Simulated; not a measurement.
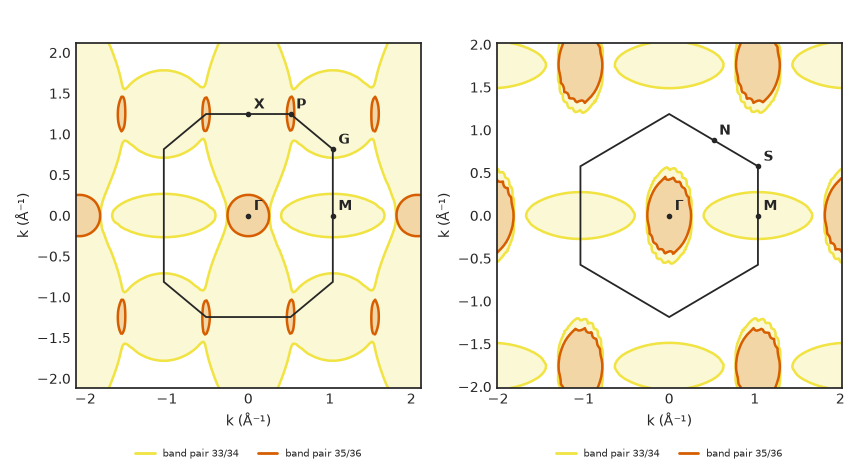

LuC2 (space group I4/mmm, No. 139): cuts through the Fermi surface in the plane through Γ, M and X and the plane through Γ, M and N, filled states shaded.

These are results of an electronic-structure code, DFT PBE, spin-orbit coupling, plane waves, PAW; levels and slopes on a k mesh at the converged density, not measurements. Non-magnetic. With an inversion centre and no moment every band is doubly degenerate; a pair is shown and named once. Mesh 20×20×20, interpolated with the band slopes. Unrelaxed database geometry. The cell comes from a database of computed structures, not from a measurement.

### For each band, say where it is filled and where empty.

```json
{"band": "band pair 33/34", "Γ": "filled", "M": "filled", "X": "filled", "P": "filled", "N": "empty"}
{"band": "band pair 35/36", "Γ": "filled", "M": "empty", "X": "empty", "P": "filled", "N": "empty"}
```

The mesh is coarse (steps of 0.12 Å⁻¹).

The run behind this (3 atoms in its input) took 5.3 min of wall time on one thread of Intel Xeon Platinum 8259CL (Skylake/Cascade Lake), with a peak memory of 1.2 GiB. The host was shared with other jobs. The program was a development build.
